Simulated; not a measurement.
# Calculations on WS2 and related structures

Part 1: Relaxation

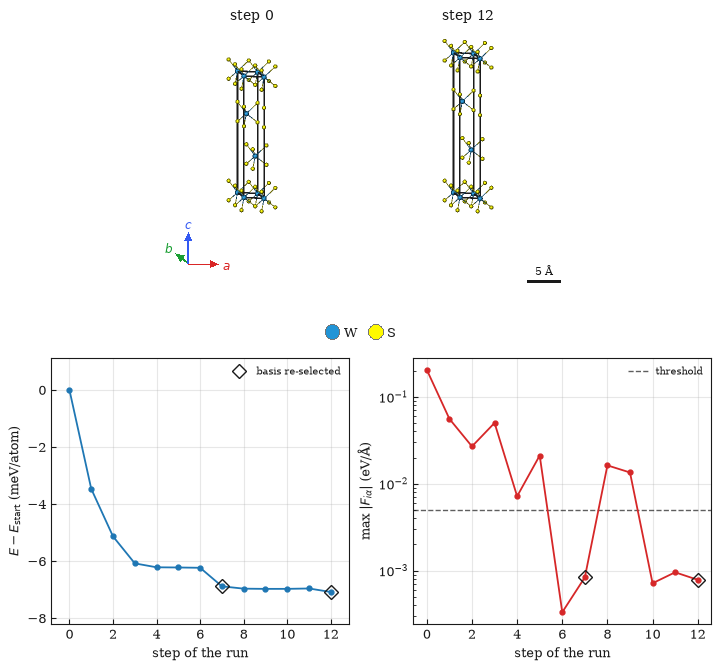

First and last geometry of a relaxation of solid WS2 (set up in R3m), with the history of the run. A ball-and-stick model of the conventional cell (3 times the calculation's cell), seen slightly off an axis. Lengths and directions refer to the drawn axes.

The calculation used DFT PBE, scalar-relativistic, plane waves, PAW. Set-up: plane-wave cutoff 420 eV; k-point mesh 12 × 12 × 12; occupations gaussian; smearing width 0.02 eV; no spin polarisation; cell and atoms relaxed; force threshold 0.005 eV/Å; at most 80 steps.

Read the history and describe the run.

It converged. The largest moves relative to the cell, 0.23 Å, are those of S atoms. W stays in place. Cell: a = b 3.185 → 3.188 Å (+0.1 %), c 19.469 → 22.423 Å (+15.2 %). Volume +15.4 %. Among the contacts that change: S–W 2.411 → 2.420 Å. The space group stays R3m (No. 160). After 10 accepted moves (12 points after the start) the energy has fallen by 7.1 meV per atom. Largest force component: 0.2 eV/Å at the start, 0.00078 eV/Å at the end. Pressure: 1.79 GPa at the start and 0.00 GPa at the end. At 2 points the geometry stayed and the basis and grid were re-selected for the new cell (energy shift of 0.6 meV per atom at most each time).

| step | E − E(0), meV/atom | largest force component, eV/Å | pressure, GPa | volume, Å³/atom | note |
| --- | --- | --- | --- | --- | --- |
| 0 | 0.00 | 0.2049 | 1.79 | 19.003 |  |
| 1 | -3.46 | 0.0559 | -0.17 | 19.596 |  |
| 2 | -5.13 | 0.0269 | -0.08 | 20.093 |  |
| 3 | -6.07 | 0.0502 | 0.39 | 20.740 |  |
| 4 | -6.21 | 0.0072 | -0.05 | 21.044 |  |
| 5 | -6.22 | 0.0211 | -0.01 | 21.124 |  |
| 6 | -6.23 | 0.0003 | 0.00 | 21.167 |  |
| 7 | -6.88 | 0.0008 | 0.03 | 21.167 | same geometry, new basis |
| 8 | -6.96 | 0.0163 | 0.12 | 21.482 |  |
| 9 | -6.97 | 0.0135 | 0.07 | 21.783 |  |
| 10 | -6.97 | 0.0007 | 0.00 | 21.823 |  |
| 11 | -6.95 | 0.0010 | 0.01 | 21.926 |  |
| 12 | -7.08 | 0.0008 | 0.00 | 21.926 | same geometry, new basis |

Part 2: Relaxation

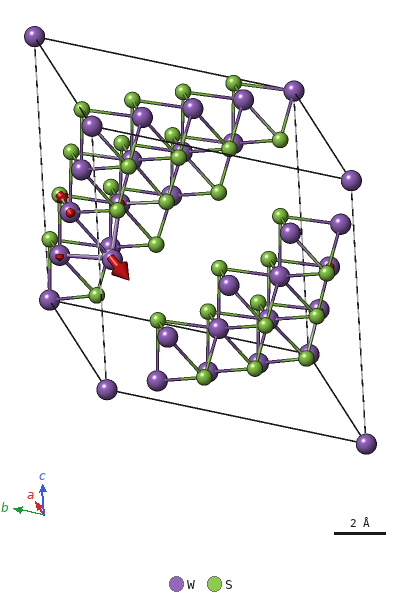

A relaxation of a defect cell of composition W$_{17}$S$_{31}$ (cell charge −1). The starting structure is drawn faded, the final one solid; red arrows show the displacements, magnified 10 times.

The picture is a ball-and-stick view of the cell of the calculation, seen from a free direction.

Case: W on a S site (a), charge -1, atoms relaxed at the host's cell.

The calculation used DFT PBE, scalar-relativistic, plane waves, PAW. Settings: plane-wave cutoff 420 eV; k-point mesh 2 × 2 × 2; occupations gaussian; smearing width 0.01 eV; mesh shifted by (0.5, 0.5, 0.5); collinear spin; atoms relaxed in a fixed cell; force threshold 0.025 eV/Å; at most 45 steps.

### What did the optimiser do to the structure, and how much energy did it gain?

The energy falls by 0.113 eV per cell of the calculation in 3 geometry steps. The largest force component goes from 1.2 to 0.019 eV/Å. A W atom moves most: 0.13 Å along [−1 −1 −1]. By element the largest moves are W 0.13 Å, S 0.06 Å. The lattice vectors keep their values. Among the contacts that change: W–W 2.583 → 2.678 Å, W–W 3.110 → 3.145 Å, S–W 2.432 → 2.409 Å, W–W 3.210 → 3.193 Å. Among the angles between lasting bonds that change: W–W–W 74.0° → 71.9°. The run took 3.3 min on 4 threads of Intel(R) Xeon(R) Platinum 8559C (Emerald Rapids), on a shared host, peak memory 4.7 GiB.

Limits of the set-up: the cell is charged, on a uniform background, and energies carry no finite-size correction.

Part 3: Defect

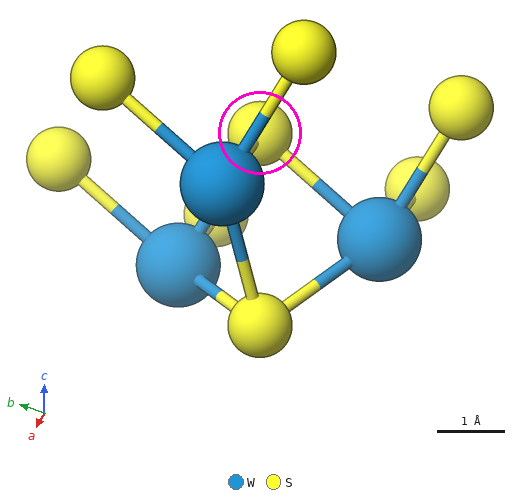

Perfect WS2. Style: ball-and-stick. Shown: the atoms within 3.3 Å of one point, from a free direction.

The calculation used DFT PBE, scalar-relativistic, plane waves, PAW. Set-up: plane-wave cutoff 420 eV; k-point mesh 2 × 2 × 2; occupations gaussian; smearing width 0.01 eV; mesh shifted by (0.5, 0.5, 0.5); no spin polarisation. The cell is small and the k-mesh coarse, so the numbers are rough. The axes drawn are those of the host's conventional cell.

A sulfur atom is replaced by tungsten at the ringed place, in charge state 0. The supercell has 48 sites, and the atoms are relaxed at the host's cell.

Question: Predict the relaxed surroundings of the defect.

Answer: In the host the S atom has 3 W at 2.42 Å; the W atom ends with 3 W at 2.58 Å. Of the host's atoms, a sulfur atom moves furthest from its site, by 0.12 Å. The W atom itself moves about 0.22 Å from where it was put, the exact value depending on how a shift of the host is counted. Relaxing the atoms from the host's sites lowers the energy by 0.63 eV. At a tolerance of 0.02 Å the relaxed supercell has space group R3m.

The relaxed defect, seen from the same direction:

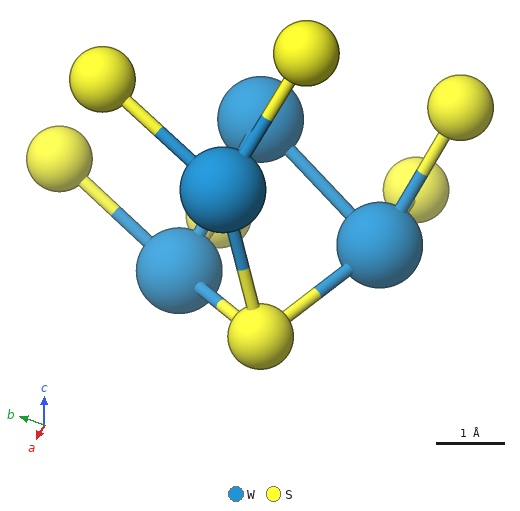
